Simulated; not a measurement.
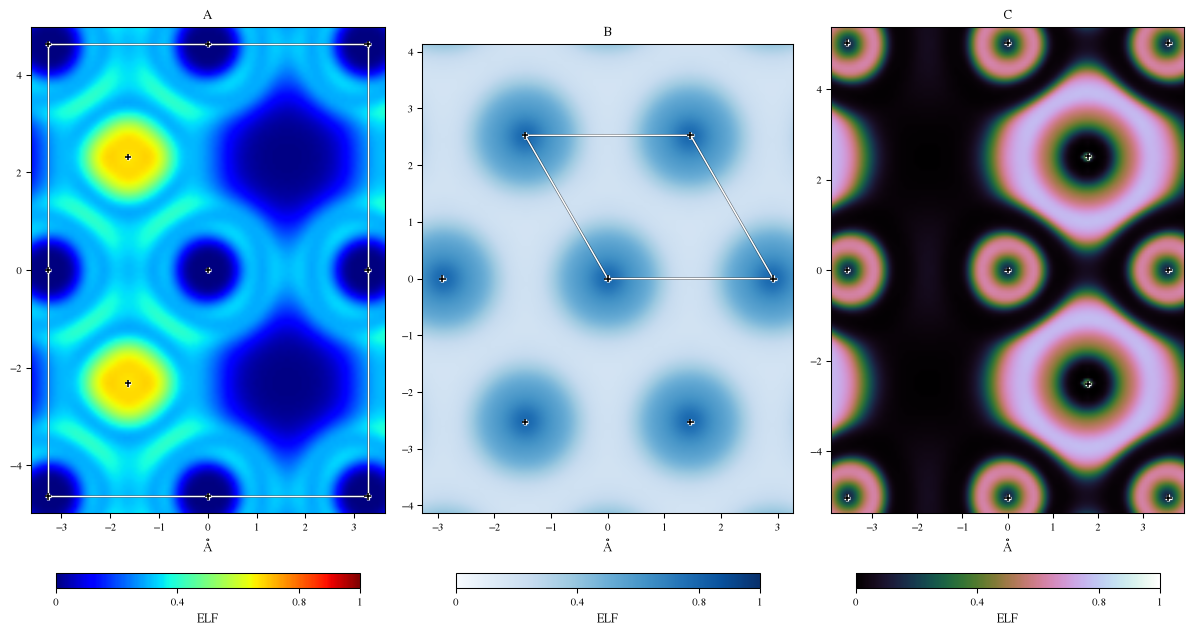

The ELF of 3 systems, each on a plane through atoms (crosses mark nuclei in the plane).

Theory: DFT PBE, scalar-relativistic, plane waves, PAW.

System 1: Sn$_{2}$Pt, the (110) plane of the conventional cell. Space group Fm-3m.

```
Sn Pt
1.0
     6.55349    0.00000    0.00000
     0.00000    6.55349    0.00000
     0.00000    0.00000    6.55349
Sn Pt
8 4
Direct
  0.25000 0.25000 0.25000
  0.75000 0.75000 0.25000
  0.75000 0.25000 0.75000
  0.25000 0.75000 0.75000
  0.75000 0.25000 0.25000
  0.25000 0.75000 0.25000
  0.25000 0.25000 0.75000
  0.75000 0.75000 0.75000
  0.00000 0.00000 0.00000
  0.50000 0.50000 0.00000
  0.50000 0.00000 0.50000
  0.00000 0.50000 0.50000
```

System 2: Au, the (001) plane of the conventional cell. Space group P6₃/mmc.

```cif
data_structure
_symmetry_space_group_name_H-M 'P 1'
_symmetry_Int_Tables_number 1
_cell_length_a 2.9170
_cell_length_b 2.9170
_cell_length_c 4.8900
_cell_angle_alpha 90.000
_cell_angle_beta 90.000
_cell_angle_gamma 120.000
_cell_volume 36.03
loop_
_atom_site_label
_atom_site_type_symbol
_atom_site_fract_x
_atom_site_fract_y
_atom_site_fract_z
_atom_site_occupancy
Au1 Au 0.33333 0.66667 0.75000 1
Au2 Au 0.66667 0.33333 0.25000 1
```

System 3: Na$_{2}$Te, the (011) plane of the conventional cell. Space group Fm-3m; changed on purpose from its base cell (volume × 0.91); computed pressure about 2 GPa in this cell.

```
Na Te
1.0
     7.10480    0.00000    0.00000
     0.00000    7.10480    0.00000
     0.00000    0.00000    7.10480
Na Te
8 4
Cartesian
  1.7762 1.7762 1.7762
  5.3286 5.3286 1.7762
  5.3286 1.7762 5.3286
  1.7762 5.3286 5.3286
  5.3286 1.7762 1.7762
  1.7762 5.3286 1.7762
  1.7762 1.7762 5.3286
  5.3286 5.3286 5.3286
  0.0000 0.0000 0.0000
  3.5524 3.5524 0.0000
  3.5524 0.0000 3.5524
  0.0000 3.5524 3.5524
```

Match each panel to its system.

Answer. Panel A is system 1, Sn$_{2}$Pt: the plane holds Sn and Pt. Sn–Pt (2.84 Å): the ELF is about 0.40 at the midpoint. Panel B is system 2, Au: the plane holds Au. Au–Au (2.92 Å): the ELF is about 0.20 at the midpoint; no localised pair shows between them. Panel C is system 3, Na$_{2}$Te: the plane holds Na and Te. Na–Te (3.08 Å): the ELF peaks at about 0.75 in the valence shell of Te, 1.4 Å from its nucleus, and is about 0.70 at the midpoint.

Wall-clock times: PBE single point (3 atoms), 2.3 s; PBE cell relaxation (2 runs, 2 to 3 atoms), 26 to 80 s each. They ran on one thread of various Intel Xeon processors. Launch command: `dft run input.yaml --threads 1 --pin off --max-ram 2560MiB --backend cpu --events-out ev --progress --plain --runs-dir out`. This isn't a like-for-like benchmark. The hosts were shared, and the program was a development build.
